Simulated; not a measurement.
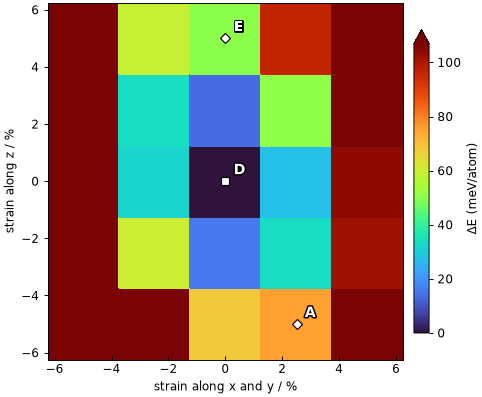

Si2W (I4/mmm, No. 139; 3 atoms in the cell). The cell is strained homogeneously, by one strain along x and y and another along z, with fractional coordinates fixed (x along [1 0 0], z along [0 0 1] of the conventional cell). First axis: strain along x and y. Second axis: strain along z. Grid: 5 × 5 points. Energies: meV/atom, counted from the lowest grid point. Method: DFT PBEsol, scalar-relativistic, plane waves, PAW. Settings: cutoff 420 eV, k-mesh 20×20×20, gaussian smearing 0.15 eV, no spin polarisation.

In the figure: one coloured cell a grid point, one colour for all values above the top of the scale, lettered points.

> Is A the lowest point of the computed grid?

No. A lies 75 meV/atom above the lowest grid point, which is at strain along x and y = 0.0 %, strain along z = 0.0 %.

> Rank the lettered points by energy, lowest first.

D (0 meV/atom), E (50 meV/atom), A (75 meV/atom).
